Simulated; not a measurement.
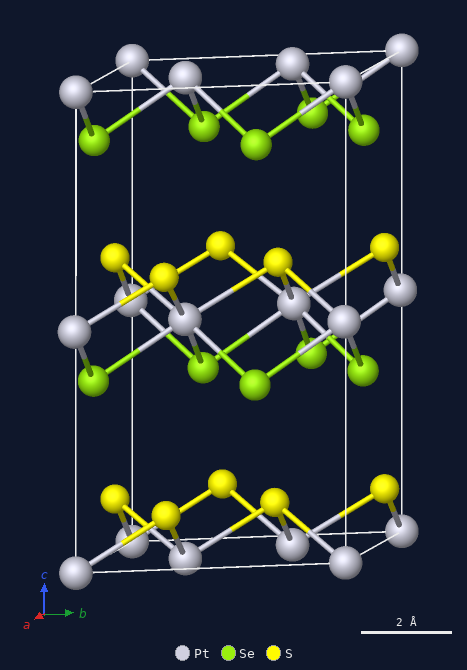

The crystal in a ball-and-stick representation, seen slightly off an axis. The edges of the unit cell are marked.

The box has a = 6.378 Å, b = 6.378 Å, c = 10.853 Å, α = 90.00°, β = 90.00°, γ = 120.00°.

Bonding distances used: Pt–S up to 3.03 Å, Pt–Se up to 3.14 Å (cut-off distances).

The composition is PtSeS.

Q: To which atoms is each S bonded?

A: Each S has three Pt in a trigonal pyramidal arrangement at about 2.4 to 2.5 Å.

Q: What does the coordination shell of Se look like?

A: Each Se has three Pt in a trigonal pyramidal arrangement at about 2.5 Å.

Q: How do the bonded atoms link up through the crystal?

A: The contacts within bonding distance build PtSeS layers parallel to (001).

The model was built from a structure listed in the Materials Project. The cell is a frame of a molecular-dynamics run on it. It was run through an electronic-structure code as a DFT input.

At this level of theory the cell isn't at rest (force components up to 0.9 eV/Å), so its distances can differ from those at equilibrium, the more so the softer the solid.
